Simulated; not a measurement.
# Al2O3: a changed input and its effect

System: Al2O3 (10 atoms in the cell).
Method of the first run: Kohn-Sham DFT of a periodic cell, PBE, built-in PAW, no spin polarisation.

The structure derives from a Materials Project entry. Text and figures count atoms from 1; the logs count them from 0 in places.

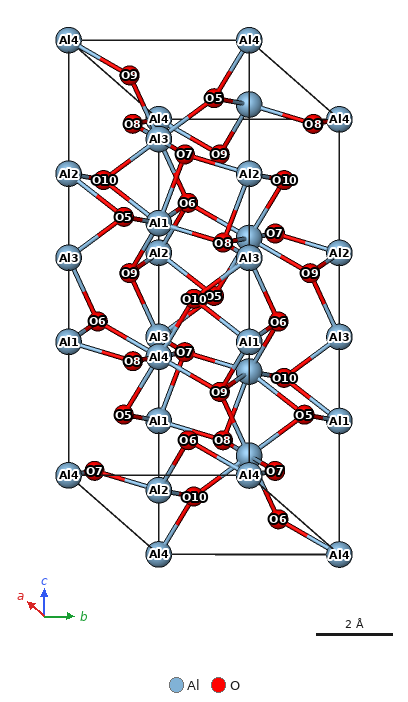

Figure 1. The input geometry (ball-and-stick view of the cell 3 times as large as that of the calculation, set on its symmetry axes, seen at an oblique angle; atoms are numbered from 1 in the order of the input). An atom can appear more than once, as a periodic image. Near neighbours in the periodic cell (some may lie outside the picture): Al has 6 O at 1.83 to 2.00 Å; O has 4 Al at 1.83 to 2.00 Å.

### Input file, the first run
```yaml
crystal:
  lattice:
    - [2.3988000139, 1.3849478338, 4.4627087]
    - [-2.3988000139, 1.3849478338, 4.4627087]
    - [0.0, -2.7698956675, 4.4627087]
  atoms:
    - { symbol: Al, position: [0.69319815, 0.69319815, 0.69319815] }
    - { symbol: Al, position: [0.30680185, 0.30680185, 0.30680185] }
    - { symbol: Al, position: [0.5, 0.5, 0.5] }
    - { symbol: Al, position: [0.0, 0.0, 0.0] }
    - { symbol: O, position: [0.10797252, 0.39603771, 0.72036147] }
    - { symbol: O, position: [0.27963853, 0.89202748, 0.60396229] }
    - { symbol: O, position: [0.60396229, 0.27963853, 0.89202748] }
    - { symbol: O, position: [0.39603771, 0.72036147, 0.10797252] }
    - { symbol: O, position: [0.72036147, 0.10797252, 0.39603771] }
    - { symbol: O, position: [0.89202748, 0.60396229, 0.27963853] }
hamiltonian:
  xc: pbe
  pseudopotentials: { kind: paw }
kpoints:
  mp_grid: { grid: [7, 7, 7] }
scf:
  occupations: { method: fermi_dirac, width: 0.05 }
basis:
  ecutwfc: "500 eV"
output:
  forces: true
  stress: true
  eigenvalues: true
  write_density: true
  write_potential: true
  elf: true
  volumetric_format: npy
```

Launched with:
```bash
dft run input.yaml --threads 4 --pin off --max-ram 11264MiB --backend cpu --events-out ev --progress --plain --runs-dir out
```

Hardware: 4 threads of Arm Neoverse V2, 24 GiB of memory available, shared host.

### Output, shortened to warnings, some set-up lines, iterations and results (the first run)
```
Basis set: ecut = 500 eV, 2237 PW (Γ), exchange–correlation on 80×80×80 points (8 copies of the dense FFT grid, shifted against one another)
Symmetry: 6 space group operations
k-points: 60 of 343
Initial density: superposition of atomic densities (neutral atoms: chi_scale 0, normalization atom), corrected by the library's trained network
[...]
SCF iter   1: F=—  HF=-5568.921985 eV  |F-HF|=—  |Δ(HF+E_count)|=         —  Δρ=2.36e-3  dr2=2.39e-3  ethr=1.77e-3  ⟨swp⟩=7.5  Hψ=11096  notcnv=0  defer=27
SCF iter   2: F=—  HF=-5568.922884 eV  |F-HF|=—  |Δ(HF+E_count)|=   8.98e-4  Δρ=1.28e-3  dr2=6.99e-4  ethr=4.98e-6  ⟨swp⟩=2.0  Hψ=3913  notcnv=0  defer=120
SCF iter   3: F=—  HF=-5568.923412 eV  |F-HF|=—  |Δ(HF+E_count)|=   5.29e-4  Δρ=1.67e-4  dr2=1.86e-5  ethr=1.46e-6  ⟨swp⟩=2.0  Hψ=2896  notcnv=0  defer=120
SCF iter   4: F=—  HF=-5568.923400 eV  |F-HF|=—  |Δ(HF+E_count)|=   1.23e-5  Δρ=6.46e-5  dr2=3.04e-6  ethr=3.87e-8  ⟨swp⟩=2.0  Hψ=2906  notcnv=0  defer=120
SCF iter   5: F=—  HF=-5568.923402 eV  |F-HF|=—  |Δ(HF+E_count)|=   1.80e-6  Δρ=3.56e-5  dr2=7.56e-7  ethr=6.33e-9  ⟨swp⟩=2.0  Hψ=2994  notcnv=0  defer=120
SCF iter   6: F=-5568.923402 eV  HF=-5568.923402 eV  |F-HF|=4.67e-8  |Δ(HF+E_count)|=   1.42e-7  Δρ=6.91e-6  dr2=3.23e-8  ethr=2.08e-10  ⟨swp⟩=14.1  Hψ=16113  notcnv=0
SCF 1 converged in 6 iterations: F = -5568.923402 eV  dr2 = 3.23e-8
SCF converged after 6 iterations
Free energy (F): -5568.923402 eV
Harris-Foulkes:  -5568.923402 eV  (|F-HF|=4.67e-8)
Internal energy: -5568.923402 eV  (E = F + TS)
E sigma→0 (E₀):  -5568.923402 eV
Fermi energy:    10.116564 eV
--- Per-component energies (eV) ---
  E_band       = 33.662193
  E_kinetic    = 1183.797149
  E_local      = -2145.186321  (includes V_loc(G=0)·N_el)
  E_nonlocal   = 325.585218
  E_hartree    = 800.299619
  E_xc         = -613.786786
  E_vxc        = -697.252994  (∫ρ·V_xc dr)
  E_paw        = -2822.268380  (= ΣΔE_a)
  E_vpaw       = -233.884974  (= ΣTr[D̂ρ^β])
  E_aug_tail   = 0.006370  (compensation charges beyond the density's cutoff)
  E_ewald      = -2297.370271
  E_smearing   = -0.000000  (= −TS)
  E_closure    = 0.000000  (closes the sum)
  Σ components = -5568.923402   (vs F -5568.923402, Δ=0.00e0)
--- Forces (eV/Å), atoms counted from 1 ---
  atom   1  Al    -0.00000000     0.00000000     0.04731940
  atom   2  Al     0.00000000    -0.00000000    -0.04731940
  atom   3  Al     0.00000000     0.00000000     0.00000000
  atom   4  Al     0.00000000     0.00000000     0.00000000
  atom   5  O      0.02209206    -0.09134688     0.23002039
  atom   6  O     -0.06806269    -0.06480573    -0.23002039
  atom   7  O      0.09015475    -0.02654115    -0.23002039
  atom   8  O     -0.09015475     0.02654115     0.23002039
  atom   9  O      0.06806269     0.06480573     0.23002039
  atom  10  O     -0.02209206     0.09134688    -0.23002039
  max |Σ_I F_I| component: 5.55e-17 eV/Å
--- Stress (GPa, compression-positive) ---
        8.120020       0.000011      -0.000000
       -0.000011       8.120020      -0.000000
       -0.000000      -0.000000       7.876449
  P = ⅓ Tr σ = 8.0388 GPa (80.388 kbar)
```

For the second run the input was changed thus:
```diff
-  mp_grid: { grid: [7, 7, 7] }
+  mp_grid: { grid: [9, 9, 9] }
-basis:
-  ecutwfc: "500 eV"
-  write_density: true
-  write_potential: true
-  elf: true
-  volumetric_format: npy
```

What does this change do to the results?

The free energy of the second run is 3.2 meV per atom higher, the joint effect of these numerical settings. The number of SCF iterations is the same. The irreducible k-points go from 60 to 125. The plane waves at Γ go from 2237 to 1725.

### Output, shortened to warnings, some set-up lines, iterations and results (the second run)
```
Basis set: ecut = 420 eV, 1725 PW (Γ), exchange–correlation on 72×72×72 points (8 copies of the dense FFT grid, shifted against one another)
Symmetry: 6 space group operations
k-points: 125 of 729
Initial density: superposition of atomic densities (neutral atoms: chi_scale 0, normalization atom), corrected by the library's trained network
[...]
SCF iter   1: F=—  HF=-5568.889661 eV  |F-HF|=—  |Δ(HF+E_count)|=         —  Δρ=2.19e-3  dr2=2.40e-3  ethr=1.77e-3  ⟨swp⟩=7.5  Hψ=23069  notcnv=0  defer=51
SCF iter   2: F=—  HF=-5568.890498 eV  |F-HF|=—  |Δ(HF+E_count)|=   8.37e-4  Δρ=1.16e-3  dr2=6.63e-4  ethr=5.00e-6  ⟨swp⟩=2.0  Hψ=8206  notcnv=0  defer=241
SCF iter   3: F=—  HF=-5568.891013 eV  |F-HF|=—  |Δ(HF+E_count)|=   5.15e-4  Δρ=2.55e-4  dr2=4.14e-5  ethr=1.38e-6  ⟨swp⟩=2.0  Hψ=6049  notcnv=0  defer=130
SCF iter   4: F=—  HF=-5568.891038 eV  |F-HF|=—  |Δ(HF+E_count)|=   2.50e-5  Δρ=8.21e-5  dr2=4.51e-6  ethr=8.62e-8  ⟨swp⟩=2.0  Hψ=6170  notcnv=0  defer=130
SCF iter   5: F=—  HF=-5568.891040 eV  |F-HF|=—  |Δ(HF+E_count)|=   2.25e-6  Δρ=3.04e-5  dr2=6.15e-7  ethr=9.39e-9  ⟨swp⟩=2.0  Hψ=6056  notcnv=0  defer=130
SCF iter   6: F=-5568.891040 eV  HF=-5568.891040 eV  |F-HF|=4.27e-8  |Δ(HF+E_count)|=   3.78e-8  Δρ=6.24e-6  dr2=2.45e-8  ethr=2.08e-10  ⟨swp⟩=11.2  Hψ=20963  notcnv=0
SCF 1 converged in 6 iterations: F = -5568.891040 eV  dr2 = 2.45e-8
SCF converged after 6 iterations
Free energy (F): -5568.891040 eV
Harris-Foulkes:  -5568.891040 eV  (|F-HF|=4.27e-8)
Internal energy: -5568.891040 eV  (E = F + TS)
E sigma→0 (E₀):  -5568.891040 eV
Fermi energy:    10.132784 eV
--- Per-component energies (eV) ---
  E_band       = 33.629093
  E_kinetic    = 1184.868068
  E_local      = -2145.318419  (includes V_loc(G=0)·N_el)
  E_nonlocal   = 324.664815
  E_hartree    = 800.318069
  E_xc         = -614.062017
  E_vxc        = -697.608832  (∫ρ·V_xc dr)
  E_paw        = -2822.006481  (= ΣΔE_a)
  E_vpaw       = -233.628870  (= ΣTr[D̂ρ^β])
  E_aug_tail   = 0.015195  (compensation charges beyond the density's cutoff)
  E_ewald      = -2297.370271
  E_smearing   = -0.000000  (= −TS)
  E_closure    = 0.000000  (closes the sum)
  Σ components = -5568.891040   (vs F -5568.891040, Δ=0.00e0)
--- Forces (eV/Å), atoms counted from 1 ---
  atom   1  Al    -0.00000000     0.00000000     0.04783426
  atom   2  Al     0.00000000    -0.00000000    -0.04783426
  atom   3  Al     0.00000000     0.00000000     0.00000000
  atom   4  Al     0.00000000     0.00000000    -0.00000000
  atom   5  O      0.02115966    -0.09135014     0.23056626
  atom   6  O     -0.06853172    -0.06399987    -0.23056626
  atom   7  O      0.08969138    -0.02735027    -0.23056626
  atom   8  O     -0.08969138     0.02735027     0.23056626
  atom   9  O      0.06853172     0.06399987     0.23056626
  atom  10  O     -0.02115966     0.09135014    -0.23056626
  max |Σ_I F_I| component: 5.55e-17 eV/Å
--- Stress (GPa, compression-positive) ---
        8.102838       0.000011      -0.000000
       -0.000011       8.102838      -0.000000
       -0.000000      -0.000000       7.862099
  P = ⅓ Tr σ = 8.0226 GPa (80.226 kbar)
```

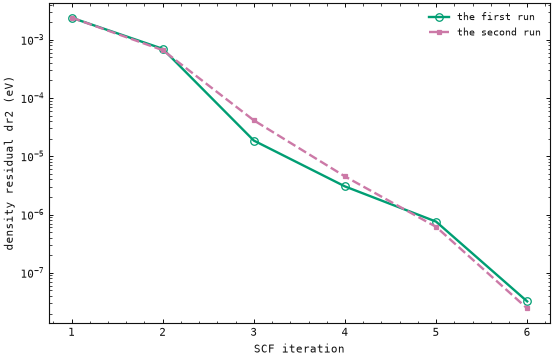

Figure 2. Convergence of the two runs: density residual dr2 against the SCF iteration. The first run takes 6 iterations in all, and the second run takes 6.

### The two runs side by side

```csv
quantity,the first run,the second run
outcome,converged,converged
free energy per atom (eV),−556.8923,−556.8891
gap on the mesh (eV),6.07,6.06
pressure (GPa),8.04,8.02
largest force (eV/Å),0.248,0.249
SCF iterations,6,6
irreducible k-points,60,125
plane waves at Γ,2237,1725
wall time (shared host),3.6 s,4.3 s
```

For both runs: The cell is under a pressure of 8.0 GPa at this level, so it is not at its volume of zero pressure.
